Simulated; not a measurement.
System: TlBi₂, space group P6/mmm (No. 191).

Input file:
```
crystal:
  lattice:
    - [5.6822547885, 0.0, 0.0]
    - [-2.8411273943, 4.9209769976, 0.0]
    - [0.0, 0.0, 3.427946075]
  atoms:
    - { symbol: Bi, position: [0.6666666667, 0.3333333333, 0.5] }
    - { symbol: Bi, position: [0.3333333333, 0.6666666667, 0.5] }
    - { symbol: Tl, position: [0.0, 0.0, 0.0] }
basis:
  ecutwfc: 500
  ecutrho_ratio: 4
kpoints:
  mp_grid: { grid: [8, 8, 10] }
hamiltonian:
  xc: r2scan
scf:
  occupations: { method: gaussian, width: 0.15 }
output: {}
phonons:
  method: fd
  supercell: [2, 2, 2]
  qpath:
    path:
      - [[0.0, 0.0, 0.0], [0.5, 0.0, 0.0], [0.33333333, 0.33333333, 0.0], [0.0, 0.0, 0.0], [0.0, 0.0, 0.5], [0.5, 0.0, 0.5], [0.33333333, 0.33333333, 0.5], [0.0, 0.0, 0.5]]
      - [[0.5, 0.0, 0.5], [0.5, 0.0, 0.0]]
      - [[0.33333333, 0.33333333, 0.5], [0.33333333, 0.33333333, 0.0]]
    npoints: 6
  temperatures: { t_min: 0, t_max: 1000, t_step: 100 }
```

Run as:
```bash
dft run input.yaml --threads 4 --pin off --max-ram 7168MiB --backend cpu --events-out ev --progress --plain --runs-dir out
```

Calculation: plane-wave density functional theory, PAW datasets, Gaussian smearing 0.15 eV: harmonic lattice thermodynamics at fixed volume from displacements in the supercell given; kB is Boltzmann's constant. Level: r2SCAN, no spin polarisation.

```
            setting      value
            PAW set     soft_2
        wave cutoff     500 eV
       symmetry use   detected
k mesh of unit cell     8×8×10
          supercell  (2, 2, 2)
```

Predict the phonon free energy and phonon entropy against temperature. The temperature takes the values 100, 200, 300, 400, 500, 600, 700, 800, 900, 1000 K.

The phonon free energy falls from −16 meV/atom at temperature 100 K to −760 meV/atom at 1000 K. The phonon entropy rises from 4.963 kB/atom at temperature 100 K to 11.823 kB/atom at 1000 K. The zero point phonon energy is 7.51 meV/atom.

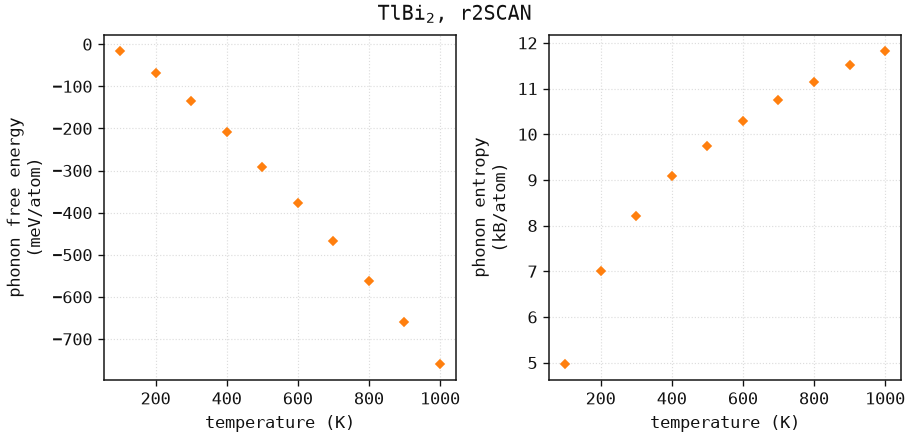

Limits of the calculation: a metal or a gap under 0.1 eV, low and unstable modes depend on mesh and smearing.

The r2SCAN phonon run behind this needed 14 min (wall time) on 4 threads of Arm Neoverse V2, with a peak memory of 6.5 GiB. The host was shared with other jobs. The program was a development build.
